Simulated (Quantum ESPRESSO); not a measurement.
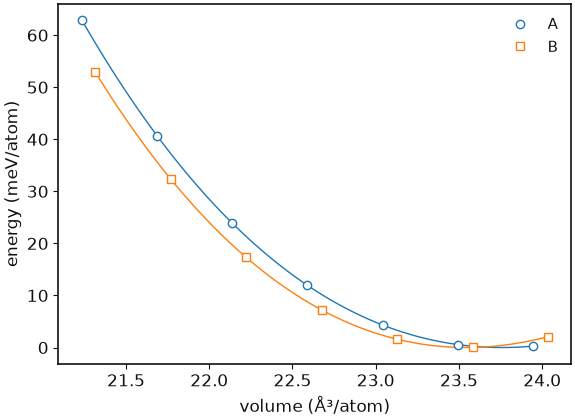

The figure compares two calculations of the energy against volume, each curve from its own zero. The first is for AlAs, space group F-43m (No. 216).

The cell holds 2 atoms.

Calculation (Quantum ESPRESSO 7.5): plane-wave DFT, no spin polarisation; energies at scaled volumes of the given cell, shape and fractions fixed, counted from the fit's minimum, third-order Birch-Murnaghan fit. Level: PBE.

k mesh 8×8×8; occupations Fermi–Dirac; smearing width 0.05 eV; potentials SSSP 1.3 efficiency PBE; wave cutoff 748.3 eV; density cutoff 5987 eV.

In the second, Al is replaced by Ga on all its sites, which gives GaAs in the same structure. The second calculation uses wave cutoff 952.399 eV.

Q: Which of A and B is the second calculation, and what did the change do?

A: A. The equilibrium volume rises from 23.54 to 23.76 Å³/atom (+0.9 %) and the bulk modulus falls from 67.5 to 60.5 GPa (−10 %).

V0 and the bulk modulus come from third-order Birch–Murnaghan fits.

Cost: of two timed runs behind this (PBE equation of state; inputs of 2 atoms), the shorter took 2.3 min of wall time and the longer 6.5 min, on one thread of Arm Neoverse V1 or Intel Xeon Platinum 8375C (Ice Lake). Launch command: `OMP_NUM_THREADS=1 pw.x -in pw.in > pw.out`. The hosts were shared, so the times are rough.
